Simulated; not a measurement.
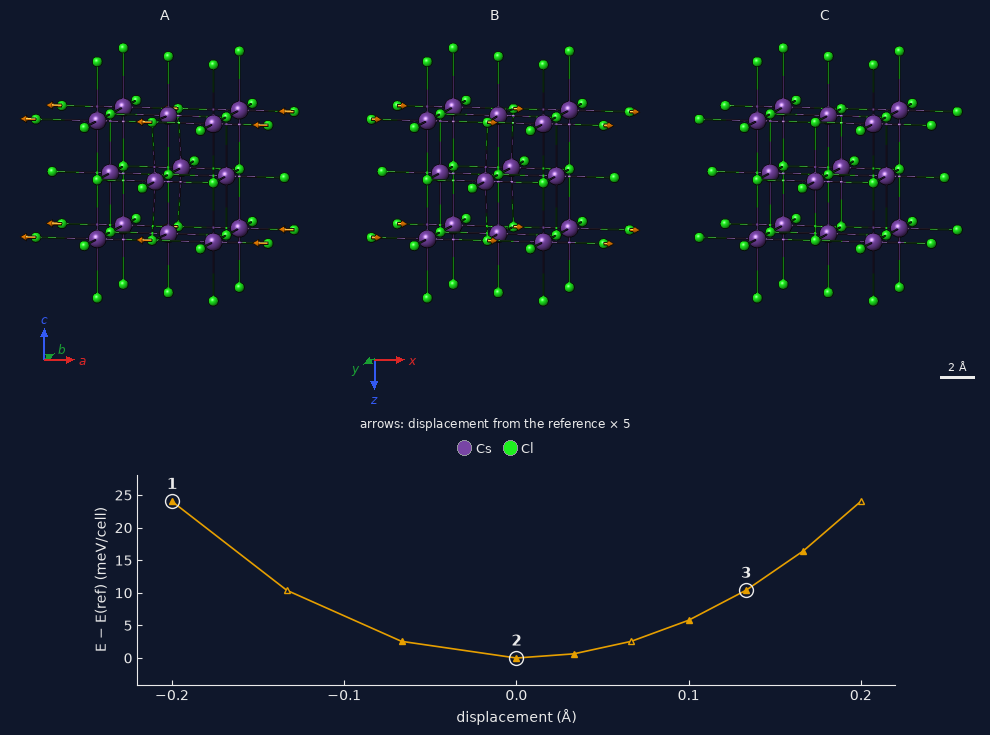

A scan of a crystal of CsCl (Fm-3m): a Cl atom (one in each cell of 8 atoms) is moved along Cartesian [1 0 0], all else fixed. The frames are shuffled; the numbered points of the plot belong to them. Hollow markers are points alike by symmetry, not computed again. A ball-and-stick model of the cell of the calculation, seen slightly off an axis. Orange arrows: displacements from the reference.

Computed with DFT r2SCAN, scalar-relativistic, plane waves, PAW. Set-up: plane-wave cutoff 500 eV; k-point mesh 4 × 4 × 4; occupations gaussian; smearing width 0.05 eV; no spin polarisation. Energies (free energies at the smearing named) are counted from the relaxed crystal.

Question: Which frame belongs to which numbered point?

Answer: Point 1 is frame A (the displacement −0.20 Å, 24.0 meV/cell); 2 is frame C (the displacement 0.00 Å, 0.0 meV/cell); 3 is frame B (the displacement 0.1333 Å, 10.4 meV/cell). The lowest computed point lies at the displacement 0.00 Å (0.0 meV/cell). At the ends of the scan the energy is 24.0 meV/cell (−0.20 Å) and 24.0 meV/cell (0.20 Å). A fit over the points gives a curvature at zero of about 1.1 eV/Å². The well is symmetric. At the highest point the shortest interatomic distance is 3.31 Å, against 3.51 Å in the reference. The distortion takes the space group from Fm-3m to P4mm.

Time and hardware: 7 of the runs behind this (r2SCAN single point; inputs of 8 atoms) took 26 to 50 s of wall time each (median 50 s), on one thread (processor not recorded). The program was a development build.
